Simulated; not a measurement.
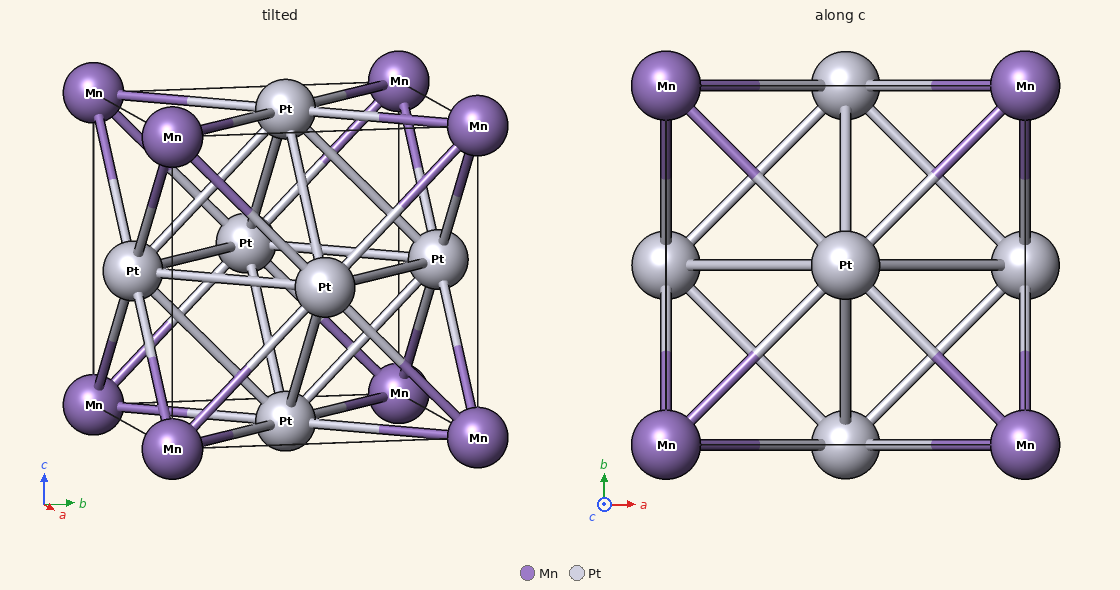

The crystal in a ball-and-stick representation, seen slightly off an axis and along the c axis. The conventional unit cell is outlined; an atom on or near a face, edge or corner is repeated at each equivalent position.

Cell: a = 3.897 Å, b = 3.897 Å, c = 3.897 Å, α = 90.00°, β = 90.00°, γ = 90.00°.

Connected in the drawing: Mn–Pt up to 3.09 Å, Pt–Pt up to 3.09 Å (cut-off distances).

Which compound is drawn?

Answer. MnPt3. The cell holds 1 Mn, 3 Pt, counting shared atoms by their share.

Which textbook structure type do you recognise?

Answer. Cu₃Au (L1₂) type.

How far does the bonding extend?

Answer. The bonds build a three-dimensional framework.

The cell started as a structure as deposited in the Crystallography Open Database. Earlier steps of the study, as a rule a relaxation of our own, may have changed the cell and positions, so they can lie some per cent off the listed ones. It went into a calculation with the program.

Run time: the PBE single point behind this (4 atoms in its input) needed 29 s of wall time on one thread of Intel Xeon Platinum 8581C (Emerald Rapids), with a peak memory of 0.6 GiB. The host was shared with other jobs. The program was a development build.
